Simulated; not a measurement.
System: interstitial (added H) in Ga₂O₃.

Starting cell:
```xyz
10
Lattice="2.5288 1.4600 4.5409 -2.5288 1.4600 4.5409 0.0000 -2.9200 4.5409" Properties=species:S:1:pos:R:3 pbc="T T T"
Ga    0.0000    0.0000   11.6583
Ga    0.0000    0.0000    8.7757
Ga    0.0000    0.0000    1.9644
Ga    0.0000    0.0000    4.8470
O     0.7665    1.5924    5.6761
O     0.9958   -1.4600    5.6761
O    -1.7623   -0.1324    5.6761
O    -0.7665   -1.5924    7.9466
O     1.7623    0.1324    7.9466
O    -0.9958    1.4600    7.9466
```

Computed with an electronic-structure code: charge states of a point defect in a periodic supercell, each relaxed, energies over the elements' standard states with the Fermi level at the host's valence band top, point-charge and potential alignment terms added, no band filling term, levels over that top; plane waves with PAW datasets; energies extrapolated to zero smearing. Level: PBE, allowed.

| setting | value |
| --- | --- |
| host atoms in supercell | 40 |
| wave cutoff | 420 eV |
| k mesh | 2×2×2 |
| occupations | Gaussian |
| smearing width | 0.01 eV |
| k shift | (0.5, 0.5, 0.5) (mesh steps) |
| start displacement | 0 Å |
| defect kind | interstitial |
| added element | H |
| defect place | (0.0417, 0.375, 0.7083) (fraction of the host cell vector) |
| host gap | 2.401 eV |
| static dielectric xx yy zz | (14.01, 14.01, 21.09) |

What does the calculation give for the formation energy of each charge state against the Fermi level?

Of the charges run, +1 is the lowest at every Fermi level in the gap, so no transition level between them lies inside it. Of the charges run, the lowest is +1 at the valence band top, +1 at mid-gap and +1 at the conduction band bottom, 2.40 eV higher. With the Fermi level at mid-gap the formation energy is −0.3 eV against the elements' standard states.

| charge | formation energy with the Fermi level at the valence band top (eV) |
| --- | --- |
| +1 | −1.52 |
| 0 | 3.12 |
| −1 | 5.69 |

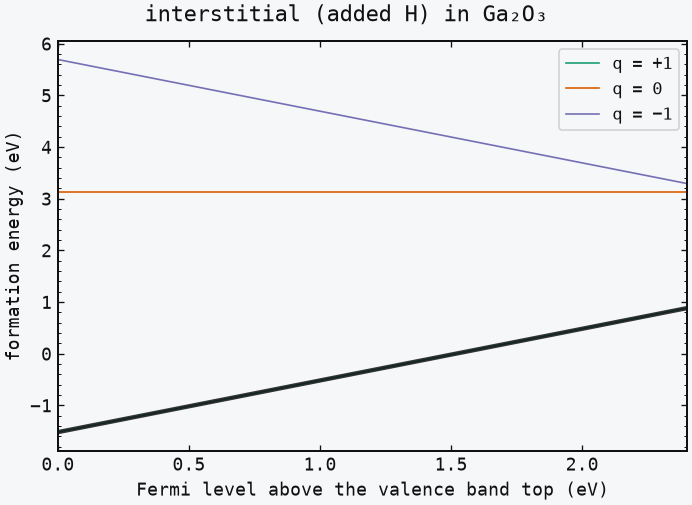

The thick line follows the lowest charge state; the axis spans the host's computed gap.

Keep in mind: charged cell in a neutralising background; coarse k mesh; potential alignment in doubt; small supercell; symmetry that the supercell leaves at the site kept.

Wall-clock times: PBE single point (40 atoms), 3.1 s on 4 threads of Arm Neoverse V2; PBE relaxation (3 runs, 41 atoms), 79 s to 5.2 min each on 4 threads of Intel Xeon Platinum 8488C (Sapphire Rapids). Launch command: `dft run input.yaml --threads 4 --pin off --max-ram 10240MiB --backend cpu --events-out ev --progress --plain --runs-dir out`. Each time covers all that its run computed. The machines were shared, so the times are rough. The program was a development build.
